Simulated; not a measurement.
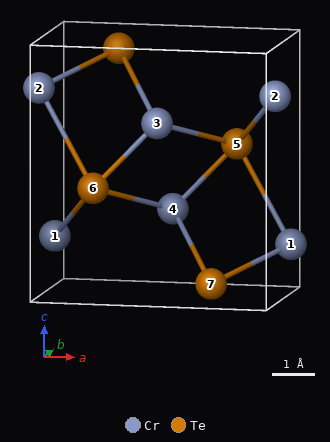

Fig. 1: The structure (ball-and-stick view of the cell of the calculation, seen slightly off an axis; atoms are numbered from 1 in the order of the input). An atom can appear more than once, as a periodic image.

Single-point calculation of CrTe (part 1 of 3)

CrTe (8 atoms in the cell), computed with DFT LDA+U+J, non-collinear, scalar-relativistic, plane waves, PAW, U = 2 eV, J = 0.5 eV on Cr atom 1 d; U = 2 eV, J = 0.5 eV on Cr atom 2 d; U = 2 eV, J = 0.5 eV on Cr atom 3 d; U = 2 eV, J = 0.5 eV on Cr atom 4 d.

The structure derives from an entry of the Crystallography Open Database. It belongs to a series of runs on one base structure; here: canted directions free. Figures and captions count atoms from 1; the log counts them from 0 in places.

## The program's output
```
Cr: projections on atomic orbitals take those of the free atom [Ne] 3s2 3p6 3d5 4s1, of charge +0.00 (hamiltonian.pseudopotentials.projection_atoms); the dataset's partial waves leave at most 7.0e-7 of an orbital's norm unspanned inside its sphere
Te: projections on atomic orbitals take those of the free atom [Kr] 4d10 5s2 5p4, of charge +0.00 (hamiltonian.pseudopotentials.projection_atoms); the dataset's partial waves leave at most 7.8e-6 of an orbital's norm unspanned inside its sphere
Engine: dft, aarch64-unknown-linux-gnu
Pseudopotentials: kind: paw
Pseudopotential: Cr, paw, valence charge 14, recommended cutoff 420 eV (normal), Cr.paw
Pseudopotential: Te, paw, valence charge 16, recommended cutoff 420 eV (normal), Te.paw
Functional definition: SPW92
  exchange = slater_x
  correlation = pw_c
Crystal: 8 atoms, lattice volume = 135.616 Å³
Basis set: ecut = 420 eV, 2659 PW (Γ)
Bands: 144, of which v1, the nominal top of the filled ones, is band 120 counted from 1 (119 counted from 0)
Symmetry: 1 space group operations + 1 with time reversal
Magnetic group: BNS 6.20 (UNI 27), of the structure as read, at distance tolerance 5.1e-5 Å
k-points: 25 of 45 (time reversal used)
Non-local potential: Cr, projectors of the file, l = 0: 3, l = 1: 2, l = 2: 3, l = 3: 1
Non-local potential: Te, projectors of the file, l = 0: 2, l = 1: 2, l = 2: 2, l = 3: 2
PAW form: soft (Blöchl's): semilocal exchange-correlation on the pseudo side does not see the compensation charge
PAW frozen core: Cr, regenerated for the run's functional, and the local potential with it (the file was generated under x = pbe(κ = 0.804, μ = 0.2195149727645171), c = pbe(β = 0.06672455060314922))
PAW frozen core: Te, regenerated for the run's functional, and the local potential with it (the file was generated under x = pbe(κ = 0.804, μ = 0.2195149727645171), c = pbe(β = 0.06672455060314922))
PAW one-centre angular grid: Cr, 590 points (default); XC on 64 Gauss nodes
PAW one-centre angular grid: Te, 590 points (default); XC on 64 Gauss nodes
Initial density: superposition of atomic densities (chi_scale 0.1, normalization cell)
Starting moments: Σ|m| = 16 μB on 4 of 8 sites
Initial wavefunctions: pseudopotential atomic-orbital guess
Functional: x = slater, c = lda
SCF iter   1: F=—  HF=-40590.787773 eV  |F-HF|=—  |Δ(HF+E_count)|=         —  Δρ=1.32e-1  dr2=1.04e1  dr2_m=8.45e0  ethr=3.10e-3  |M|=1.02e1 ∫|m|=1.25e1 μB  |m|>n=0.0e0 m-floor=0.0e0 τ_xc=1.8e-16  β_m=0.30  ⟨swp⟩=5.8  Hψ=12834  notcnv=0  defer=20
preconditioner: auto → Kerker (q_TF=auto, 2.673 Å⁻¹)  [metal: Δε(μ)=0.014 eV  Ē_g=7.830 eV  σ=0.050 eV  W_gap=0.15  n_scr=42 (ndim 8)  ℏωp=22.1 eV  f_vac=0.000  D(μ)=5.42/eV (n_scr^D=42)]
spin=Noncollinear: Kerker preconditioning applied to the charge; magnetization (m_x, m_y, m_z) channels mix plain (no charge-response kernel on spin).
SCF iter   2: F=—  HF=-40589.845973 eV  |F-HF|=—  |Δ(HF+E_count)|=   9.42e-1  Δρ=8.12e-2  dr2=1.96e0  dr2_m=3.16e0  ethr=3.10e-3  |M|=1.03e1 ∫|m|=1.27e1 μB  |m|>n=0.0e0 m-floor=0.0e0 τ_xc=1.3e-16  β_m=0.30  ⟨swp⟩=2.8  Hψ=6894  notcnv=0  defer=410
SCF iter   3: F=—  HF=-40589.777475 eV  |F-HF|=—  |Δ(HF+E_count)|=   6.85e-2  Δρ=5.44e-2  dr2=4.67e-1  dr2_m=1.42e0  ethr=1.63e-3  |M|=1.02e1 ∫|m|=1.28e1 μB  |m|>n=0.0e0 m-floor=0.0e0 τ_xc=1.0e-16  β_m=0.30  ⟨swp⟩=3.0  Hψ=4275  notcnv=0  defer=410
SCF iter   4: F=—  HF=-40589.825733 eV  |F-HF|=—  |Δ(HF+E_count)|=   4.83e-2  Δρ=4.24e-2  dr2=3.06e-2  dr2_m=8.58e-1  ethr=3.89e-4  |M|=1.00e1 ∫|m|=1.26e1 μB  |m|>n=0.0e0 m-floor=0.0e0 τ_xc=8.1e-17  β_m=0.30  ⟨swp⟩=3.1  Hψ=7240  notcnv=0  defer=405
SCF iter   5: F=—  HF=-40589.925389 eV  |F-HF|=—  |Δ(HF+E_count)|=   9.97e-2  Δρ=3.27e-2  dr2=2.66e-2  dr2_m=5.07e-1  ethr=2.55e-5  |M|=9.90e0 ∫|m|=1.25e1 μB  |m|>n=0.0e0 m-floor=0.0e0 τ_xc=7.5e-17  β_m=0.30  ⟨swp⟩=2.9  Hψ=6332  notcnv=0  defer=405
SCF iter   6: F=—  HF=-40589.969590 eV  |F-HF|=—  |Δ(HF+E_count)|=   4.42e-2  Δρ=2.55e-2  dr2=2.06e-3  dr2_m=3.07e-1  ethr=2.22e-5  |M|=9.79e0 ∫|m|=1.24e1 μB  |m|>n=0.0e0 m-floor=0.0e0 τ_xc=7.1e-17  β_m=0.30  ⟨swp⟩=2.4  Hψ=6299  notcnv=0  defer=405
SCF iter   7: F=—  HF=-40590.008560 eV  |F-HF|=—  |Δ(HF+E_count)|=   3.90e-2  Δρ=2.11e-2  dr2=3.26e-3  dr2_m=2.06e-1  ethr=1.72e-6  |M|=9.66e0 ∫|m|=1.23e1 μB  |m|>n=0.0e0 m-floor=0.0e0 τ_xc=6.8e-17  β_m=0.30  ⟨swp⟩=2.3  Hψ=6407  notcnv=0  defer=405
Mixer restart at iter 7: flushing history
spin-set hold released at iteration 7 (site moments contracting): the magnetisation degrees of freedom join the quasi-Newton model from the next iteration; the mixer history was flushed
SCF iter   8: F=—  HF=-40590.032607 eV  |F-HF|=—  |Δ(HF+E_count)|=   2.40e-2  Δρ=1.70e-2  dr2=2.63e-3  dr2_m=1.34e-1  ethr=1.72e-6  |M|=9.56e0 ∫|m|=1.22e1 μB  |m|>n=0.0e0 m-floor=0.0e0 τ_xc=6.7e-17  β_m=0.54  ⟨swp⟩=2.1  Hψ=6341  notcnv=0  defer=405
SCF iter   9: F=—  HF=-40590.075901 eV  |F-HF|=—  |Δ(HF+E_count)|=   4.33e-2  Δρ=4.90e-3  dr2=4.38e-2  dr2_m=6.46e-3  ethr=1.72e-6  |M|=9.21e0 ∫|m|=1.19e1 μB  |m|>n=0.0e0 m-floor=0.0e0 τ_xc=6.0e-17  β_m=0.65  ⟨swp⟩=3.3  Hψ=7274  notcnv=0  defer=405
Mixer restart at iter 9: flushing history
SCF iter  10: F=—  HF=-40590.192858 eV  |F-HF|=—  |Δ(HF+E_count)|=         —  Δρ=5.32e-3  dr2=5.21e-2  dr2_m=1.63e-3  ethr=1.72e-6  |M|=9.12e0 ∫|m|=1.18e1 μB  |m|>n=0.0e0 m-floor=0.0e0 τ_xc=6.0e-17  β_m=0.65  ⟨swp⟩=2.2  Hψ=6143  notcnv=0  defer=405
SCF iter  11: F=—  HF=-40591.795248 eV  |F-HF|=—  |Δ(HF+E_count)|=    1.60e0  Δρ=1.46e-2  dr2=3.86e-1  dr2_m=4.98e-2  ethr=1.72e-6  |M|=8.73e0 ∫|m|=1.16e1 μB  |m|>n=0.0e0 m-floor=0.0e0 τ_xc=6.0e-17  β_m=0.81  ⟨swp⟩=4.9  Hψ=8658  notcnv=0  defer=405
SCF iter  12: F=—  HF=-40592.445875 eV  |F-HF|=—  |Δ(HF+E_count)|=   6.51e-1  Δρ=4.47e-2  dr2=3.66e0  dr2_m=1.33e-1  ethr=1.72e-6  |M|=8.30e0 ∫|m|=1.12e1 μB  |m|>n=0.0e0 m-floor=0.0e0 τ_xc=5.8e-17  β_m=0.28  ⟨swp⟩=4.4  Hψ=10880  notcnv=0  defer=401  recentre
SCF iter  13: F=—  HF=-40592.090118 eV  |F-HF|=—  |Δ(HF+E_count)|=   3.56e-1  Δρ=9.50e-3  dr2=3.19e-2  dr2_m=4.10e-2  ethr=1.72e-6  |M|=8.49e0 ∫|m|=1.14e1 μB  |m|>n=0.0e0 m-floor=0.0e0 τ_xc=5.9e-17  β_m=0.55  ⟨swp⟩=4.6  Hψ=9703  notcnv=0  defer=399
SCF iter  14: F=—  HF=-40592.356189 eV  |F-HF|=—  |Δ(HF+E_count)|=   2.66e-1  Δρ=8.16e-3  dr2=1.04e-1  dr2_m=9.20e-3  ethr=1.72e-6  |M|=8.07e0 ∫|m|=1.11e1 μB  |m|>n=0.0e0 m-floor=0.0e0 τ_xc=5.5e-17  β_m=0.55  ⟨swp⟩=4.3  Hψ=8312  notcnv=0  defer=399
SCF iter  15: F=—  HF=-40592.380206 eV  |F-HF|=—  |Δ(HF+E_count)|=   2.40e-2  Δρ=5.72e-3  dr2=6.83e-2  dr2_m=7.24e-3  ethr=1.72e-6  |M|=7.79e0 ∫|m|=1.10e1 μB  |m|>n=0.0e0 m-floor=0.0e0 τ_xc=5.3e-17  β_m=0.63  ⟨swp⟩=3.6  Hψ=7862  notcnv=0  defer=393
SCF iter  16: F=—  HF=-40592.386608 eV  |F-HF|=—  |Δ(HF+E_count)|=   6.40e-3  Δρ=4.01e-3  dr2=3.28e-2  dr2_m=5.05e-3  ethr=1.72e-6  |M|=7.64e0 ∫|m|=1.10e1 μB  |m|>n=0.0e0 m-floor=0.0e0 τ_xc=5.4e-17  β_m=0.81  ⟨swp⟩=3.2  Hψ=7019  notcnv=0  defer=393
SCF iter  17: F=—  HF=-40592.396355 eV  |F-HF|=—  |Δ(HF+E_count)|=   9.75e-3  Δρ=2.69e-3  dr2=1.31e-2  dr2_m=3.29e-3  ethr=1.72e-6  |M|=7.38e0 ∫|m|=1.10e1 μB  |m|>n=0.0e0 m-floor=0.0e0 τ_xc=5.2e-17  β_m=0.91  ⟨swp⟩=3.2  Hψ=7282  notcnv=0  defer=393
SCF iter  18: F=—  HF=-40592.414007 eV  |F-HF|=—  |Δ(HF+E_count)|=   1.77e-2  Δρ=8.10e-3  dr2=1.34e-1  dr2_m=7.79e-3  ethr=1.72e-6  |M|=7.09e0 ∫|m|=1.11e1 μB  |m|>n=0.0e0 m-floor=0.0e0 τ_xc=5.3e-17  β_m=0.33  ⟨swp⟩=4.0  Hψ=7709  notcnv=0  defer=380  recentre
SCF iter  19: F=—  HF=-40592.402919 eV  |F-HF|=—  |Δ(HF+E_count)|=   1.11e-2  Δρ=3.23e-3  dr2=5.57e-3  dr2_m=4.57e-3  ethr=1.72e-6  |M|=7.22e0 ∫|m|=1.11e1 μB  |m|>n=0.0e0 m-floor=0.0e0 τ_xc=5.3e-17  β_m=0.25  ⟨swp⟩=3.2  Hψ=7228  notcnv=0  defer=390
SCF iter  20: F=—  HF=-40592.411661 eV  |F-HF|=—  |Δ(HF+E_count)|=   8.74e-3  Δρ=3.97e-3  dr2=1.14e-3  dr2_m=6.82e-3  ethr=1.72e-6  |M|=7.00e0 ∫|m|=1.12e1 μB  |m|>n=0.0e0 m-floor=0.0e0 τ_xc=5.3e-17  β_m=0.65  ⟨swp⟩=3.0  Hψ=7049  notcnv=0  defer=401
SCF iter  21: F=—  HF=-40592.426382 eV  |F-HF|=—  |Δ(HF+E_count)|=   1.47e-2  Δρ=5.08e-3  dr2=4.02e-3  dr2_m=1.60e-2  ethr=9.52e-7  |M|=6.21e0 ∫|m|=1.14e1 μB  |m|>n=0.0e0 m-floor=0.0e0 τ_xc=5.5e-17  β_m=0.79  ⟨swp⟩=4.1  Hψ=8444  notcnv=0  defer=387  recentre
SCF iter  22: F=—  HF=-40592.409512 eV  |F-HF|=—  |Δ(HF+E_count)|=   1.69e-2  Δρ=5.01e-3  dr2=3.43e-3  dr2_m=1.16e-2  ethr=9.52e-7  |M|=6.84e0 ∫|m|=1.11e1 μB  |m|>n=0.0e0 m-floor=0.0e0 τ_xc=5.3e-17  β_m=0.89  ⟨swp⟩=3.9  Hψ=8201  notcnv=0  defer=393
SCF iter  23: F=—  HF=-40592.423514 eV  |F-HF|=—  |Δ(HF+E_count)|=   1.40e-2  Δρ=4.79e-3  dr2=4.01e-3  dr2_m=1.05e-2  ethr=9.52e-7  |M|=6.63e0 ∫|m|=1.13e1 μB  |m|>n=0.0e0 m-floor=0.0e0 τ_xc=5.4e-17  β_m=0.34  ⟨swp⟩=3.0  Hψ=7442  notcnv=0  defer=395
SCF iter  24: F=—  HF=-40592.430532 eV  |F-HF|=—  |Δ(HF+E_count)|=   7.02e-3  Δρ=4.85e-3  dr2=3.23e-3  dr2_m=1.26e-2  ethr=9.52e-7  |M|=6.33e0 ∫|m|=1.14e1 μB  |m|>n=0.0e0 m-floor=0.0e0 τ_xc=5.5e-17  β_m=0.41  ⟨swp⟩=3.6  Hψ=7411  notcnv=0  defer=387
SCF iter  25: F=—  HF=-40592.454491 eV  |F-HF|=—  |Δ(HF+E_count)|=   2.40e-2  Δρ=2.21e-3  dr2=4.17e-3  dr2_m=2.98e-3  ethr=9.52e-7  |M|=5.90e0 ∫|m|=1.18e1 μB  |m|>n=0.0e0 m-floor=0.0e0 τ_xc=6.4e-17  β_m=0.69  ⟨swp⟩=4.0  Hψ=8172  notcnv=0  defer=387
SCF iter  26: F=—  HF=-40592.463141 eV  |F-HF|=—  |Δ(HF+E_count)|=   8.65e-3  Δρ=3.40e-3  dr2=1.18e-2  dr2_m=6.25e-3  ethr=9.52e-7  |M|=5.36e0 ∫|m|=1.22e1 μB  |m|>n=0.0e0 m-floor=0.0e0 τ_xc=7.7e-17  β_m=0.61  ⟨swp⟩=3.9  Hψ=8258  notcnv=0  defer=391  recentre
SCF iter  27: F=—  HF=-40592.458651 eV  |F-HF|=—  |Δ(HF+E_count)|=   4.49e-3  Δρ=2.28e-3  dr2=1.02e-2  dr2_m=2.52e-3  ethr=9.52e-7  |M|=6.03e0 ∫|m|=1.18e1 μB  |m|>n=0.0e0 m-floor=0.0e0 τ_xc=6.4e-17  β_m=0.47  ⟨swp⟩=3.9  Hψ=8256  notcnv=0  defer=391
SCF iter  28: F=—  HF=-40592.481982 eV  |F-HF|=—  |Δ(HF+E_count)|=   2.33e-2  Δρ=1.82e-2  dr2=1.90e-4  dr2_m=1.07e-1  ethr=9.52e-7  |M|=5.96e0 ∫|m|=1.18e1 μB  |m|>n=0.0e0 m-floor=0.0e0 τ_xc=7.3e-17  β_m=0.27  ⟨swp⟩=3.1  Hψ=7607  notcnv=0  defer=393  recentre
SCF iter  29: F=—  HF=-40592.461013 eV  |F-HF|=—  |Δ(HF+E_count)|=   2.10e-2  Δρ=2.34e-3  dr2=1.28e-4  dr2_m=2.48e-3  ethr=1.59e-7  |M|=5.95e0 ∫|m|=1.18e1 μB  |m|>n=0.0e0 m-floor=0.0e0 τ_xc=6.4e-17  β_m=0.05  ⟨swp⟩=4.0  Hψ=8000  notcnv=0  defer=393
SCF iter  30: F=—  HF=-40592.464412 eV  |F-HF|=—  |Δ(HF+E_count)|=   3.40e-3  Δρ=1.45e-3  dr2=1.08e-4  dr2_m=1.02e-3  ethr=1.07e-7  |M|=5.86e0 ∫|m|=1.20e1 μB  |m|>n=0.0e0 m-floor=0.0e0 τ_xc=6.5e-17  β_m=0.35  ⟨swp⟩=3.2  Hψ=7225  notcnv=0  defer=393
SCF iter  31: F=—  HF=-40592.468449 eV  |F-HF|=—  |Δ(HF+E_count)|=   4.04e-3  Δρ=1.31e-3  dr2=1.80e-4  dr2_m=7.60e-4  ethr=8.99e-8  |M|=5.52e0 ∫|m|=1.21e1 μB  |m|>n=0.0e0 m-floor=0.0e0 τ_xc=7.2e-17  β_m=0.69  ⟨swp⟩=3.9  Hψ=8268  notcnv=0  defer=396
SCF iter  32: F=—  HF=-40592.470596 eV  |F-HF|=—  |Δ(HF+E_count)|=   2.15e-3  Δρ=1.33e-3  dr2=1.00e-3  dr2_m=1.28e-3  ethr=8.99e-8  |M|=5.12e0 ∫|m|=1.21e1 μB  |m|>n=0.0e0 m-floor=0.0e0 τ_xc=7.3e-17  β_m=0.48  ⟨swp⟩=3.9  Hψ=8044  notcnv=0  defer=396
SCF iter  33: F=—  HF=-40592.472231 eV  |F-HF|=—  |Δ(HF+E_count)|=   1.63e-3  Δρ=1.55e-3  dr2=2.39e-4  dr2_m=8.71e-4  ethr=8.99e-8  |M|=5.07e0 ∫|m|=1.21e1 μB  |m|>n=0.0e0 m-floor=0.0e0 τ_xc=7.6e-17  β_m=0.32  ⟨swp⟩=3.1  Hψ=7267  notcnv=0  defer=396
SCF iter  34: F=—  HF=-40592.471900 eV  |F-HF|=—  |Δ(HF+E_count)|=   3.31e-4  Δρ=4.66e-4  dr2=1.00e-4  dr2_m=1.18e-4  ethr=8.99e-8  |M|=5.07e0 ∫|m|=1.21e1 μB  |m|>n=0.0e0 m-floor=0.0e0 τ_xc=7.6e-17  β_m=0.38  ⟨swp⟩=2.7  Hψ=6271  notcnv=0  defer=396
SCF iter  35: F=—  HF=-40592.472182 eV  |F-HF|=—  |Δ(HF+E_count)|=   2.83e-4  Δρ=3.08e-4  dr2=1.60e-4  dr2_m=5.68e-5  ethr=8.35e-8  |M|=5.11e0 ∫|m|=1.21e1 μB  |m|>n=0.0e0 m-floor=0.0e0 τ_xc=7.5e-17  β_m=0.55  ⟨swp⟩=3.0  Hψ=5557  notcnv=0  defer=396
SCF iter  36: F=—  HF=-40592.472409 eV  |F-HF|=—  |Δ(HF+E_count)|=   2.27e-4  Δρ=3.25e-4  dr2=2.14e-4  dr2_m=3.02e-5  ethr=8.35e-8  |M|=5.06e0 ∫|m|=1.21e1 μB  |m|>n=0.0e0 m-floor=0.0e0 τ_xc=7.5e-17  β_m=0.58  ⟨swp⟩=3.0  Hψ=6631  notcnv=0  defer=396
SCF iter  37: F=—  HF=-40592.472428 eV  |F-HF|=—  |Δ(HF+E_count)|=   1.83e-5  Δρ=4.28e-4  dr2=3.65e-4  dr2_m=2.73e-5  ethr=8.35e-8  |M|=5.08e0 ∫|m|=1.21e1 μB  |m|>n=0.0e0 m-floor=0.0e0 τ_xc=7.6e-17  β_m=0.43  ⟨swp⟩=2.8  Hψ=6158  notcnv=0  defer=396
SCF iter  38: F=—  HF=-40592.472434 eV  |F-HF|=—  |Δ(HF+E_count)|=   6.47e-6  Δρ=1.05e-4  dr2=1.46e-5  dr2_m=6.48e-6  ethr=8.35e-8  |M|=5.08e0 ∫|m|=1.21e1 μB  |m|>n=0.0e0 m-floor=0.0e0 τ_xc=7.6e-17  β_m=0.56  ⟨swp⟩=2.0  Hψ=4093  notcnv=0  defer=396
SCF iter  39: F=—  HF=-40592.472333 eV  |F-HF|=—  |Δ(HF+E_count)|=   1.01e-4  Δρ=7.11e-5  dr2=5.59e-6  dr2_m=2.51e-6  ethr=1.22e-8  |M|=5.11e0 ∫|m|=1.21e1 μB  |m|>n=0.0e0 m-floor=0.0e0 τ_xc=7.4e-17  β_m=0.78  ⟨swp⟩=3.0  Hψ=6587  notcnv=0  defer=396
SCF iter  40: F=—  HF=-40592.472355 eV  |F-HF|=—  |Δ(HF+E_count)|=   2.19e-5  Δρ=9.92e-5  dr2=1.74e-5  dr2_m=2.62e-6  ethr=4.66e-9  |M|=5.12e0 ∫|m|=1.21e1 μB  |m|>n=0.0e0 m-floor=0.0e0 τ_xc=7.5e-17  β_m=0.73  ⟨swp⟩=2.9  Hψ=6313  notcnv=0  defer=396
SCF iter  41: F=—  HF=-40592.472334 eV  |F-HF|=—  |Δ(HF+E_count)|=   2.17e-5  Δρ=6.67e-5  dr2=6.62e-6  dr2_m=2.29e-6  ethr=4.66e-9  |M|=5.12e0 ∫|m|=1.21e1 μB  |m|>n=0.0e0 m-floor=0.0e0 τ_xc=7.4e-17  β_m=0.65  ⟨swp⟩=2.5  Hψ=6084  notcnv=0  defer=396
SCF iter  42: F=—  HF=-40592.472350 eV  |F-HF|=—  |Δ(HF+E_count)|=   1.65e-5  Δρ=5.96e-5  dr2=6.09e-6  dr2_m=5.64e-7  ethr=4.66e-9  |M|=5.12e0 ∫|m|=1.21e1 μB  |m|>n=0.0e0 m-floor=0.0e0 τ_xc=7.6e-17  β_m=0.60  ⟨swp⟩=2.0  Hψ=4209  notcnv=0  defer=396
SCF iter  43: F=—  HF=-40592.472351 eV  |F-HF|=—  |Δ(HF+E_count)|=   1.03e-6  Δρ=1.29e-5  dr2=7.43e-8  dr2_m=7.39e-8  ethr=8.33e-11  |M|=5.12e0 ∫|m|=1.21e1 μB  |m|>n=0.0e0 m-floor=0.0e0 τ_xc=7.3e-17  β_m=0.80  ⟨swp⟩=14.4  Hψ=27366  notcnv=0
SCF iter  44: F=—  HF=-40592.472352 eV  |F-HF|=—  |Δ(HF+E_count)|=   1.24e-6  Δρ=9.07e-6  dr2=1.36e-7  dr2_m=3.11e-8  ethr=6.19e-11  |M|=5.11e0 ∫|m|=1.21e1 μB  |m|>n=0.0e0 m-floor=0.0e0 τ_xc=7.5e-17  β_m=0.90  ⟨swp⟩=8.4  Hψ=19369  notcnv=0
SCF iter  45: F=—  HF=-40592.472348 eV  |F-HF|=—  |Δ(HF+E_count)|=   3.94e-6  Δρ=1.80e-5  dr2=2.29e-7  dr2_m=1.23e-7  ethr=6.19e-11  |M|=5.11e0 ∫|m|=1.21e1 μB  |m|>n=0.0e0 m-floor=0.0e0 τ_xc=7.5e-17  β_m=0.63  ⟨swp⟩=2.0  Hψ=6230  notcnv=0
SCF iter  46: F=-40592.472351 eV  HF=-40592.472351 eV  |F-HF|=2.85e-9  |Δ(HF+E_count)|=   2.78e-6  Δρ=3.58e-6  dr2=8.41e-9  dr2_m=7.07e-9  ethr=6.19e-11  |M|=5.11e0 ∫|m|=1.21e1 μB  |m|>n=0.0e0 m-floor=0.0e0 τ_xc=7.4e-17  ⟨swp⟩=5.7  Hψ=20019  notcnv=0
WARN: hamiltonian.hubbard: on 4 of 4 specified blocks the occupation matrix of this SCF's result fails the test of the specified filling. At site 0 (sites count from 0 in the list of atoms of the cell that this SCF solves) the least filled combination of the orbitals specified full has occupation 0.734, and the fullest combination of the orbitals specified empty has occupation 0.750; the filling counts as kept where the first is at least 0.75 and exceeds the second by more than 0.25. The same holds at site 1, site 2, site 3. The state of this SCF's result may not hold the specified filling, though these bounds can also misjudge a state that does. This warning does not say which state is lower in energy, or whether the specified filling is a self-consistent state at all; see hamiltonian.hubbard.sites[].starting_ns, Limitations, and scf.initial_density.shell_occupations in the input reference
SCF 1 converged in 46 iterations: F = -40592.472351 eV  dr2 = 8.41e-9
  greatest PAW one-centre occupation: 1.000 electrons in one spin orbital (limit 2), on the Cr atom at site 1 (counted from 0), in its partial waves of l = 0
```

The run behind this (8 atoms in its input) took 2.9 min of wall time on 4 threads of Arm Neoverse V2, with a peak memory of 1.6 GiB. The command was `dft run input.yaml --threads 4 --pin off --max-ram 6144MiB --backend cpu --events-out ev --progress --plain --runs-dir out`. The host was shared with other jobs. The program was a development build.
